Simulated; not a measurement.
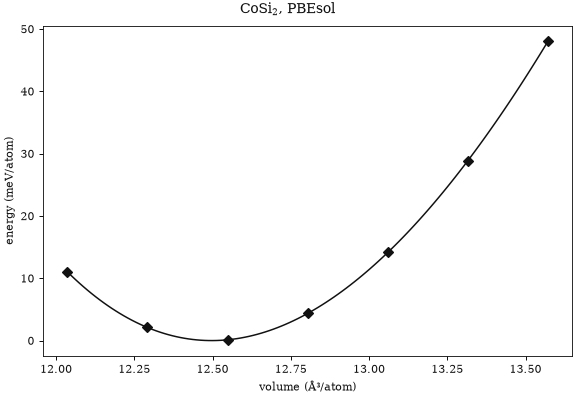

The plot gives the computed energy against volume for CoSi₂, space group Fm-3m (No. 225).

Cell as given: a = 3.787 Å, b = 3.787 Å, c = 3.787 Å, α = 60.00°, β = 60.00°, γ = 60.00°; 3 atoms.

Calculation: plane-wave DFT, collinear spins; energies at scaled volumes of the given cell, shape and fractions fixed, counted from the fit's minimum, third-order Birch-Murnaghan fit. Level: PBEsol, collinear spin.

k mesh 9×9×9; occupations Fermi–Dirac; smearing width 0.05 eV; potentials built-in PAW; wave cutoff 420 eV; density cutoff 1680 eV.

This calculation gives: equilibrium volume 12.50 Å³/atom and bulk modulus 194 GPa.

Now Co is replaced by Ni on all its sites, which gives Si₂Ni in the same structure. What happens?

The equilibrium volume rises from 12.50 to 13.09 Å³/atom (+4.7 %) and the bulk modulus falls from 194 to 155 GPa (−20 %).

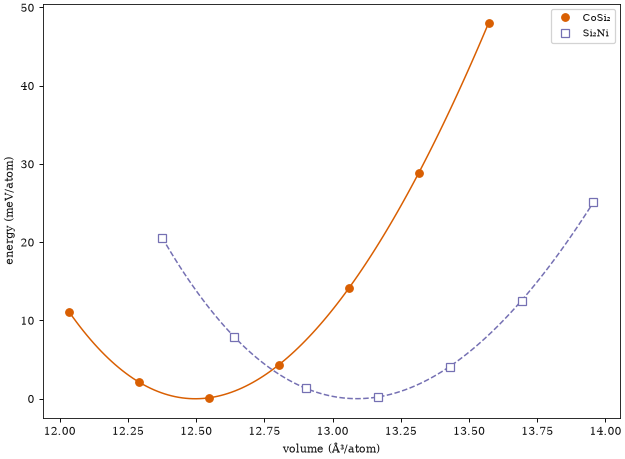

The two results together.

V0 and the bulk modulus come from third-order Birch–Murnaghan fits.

Time and hardware: of two timed runs behind this (PBEsol equation of state; inputs of 3 atoms), the shorter took 36 s of wall time and the longer 55 s, on one thread of Intel Xeon at 2.3 GHz. The hosts were shared with other jobs. The program was a development build.
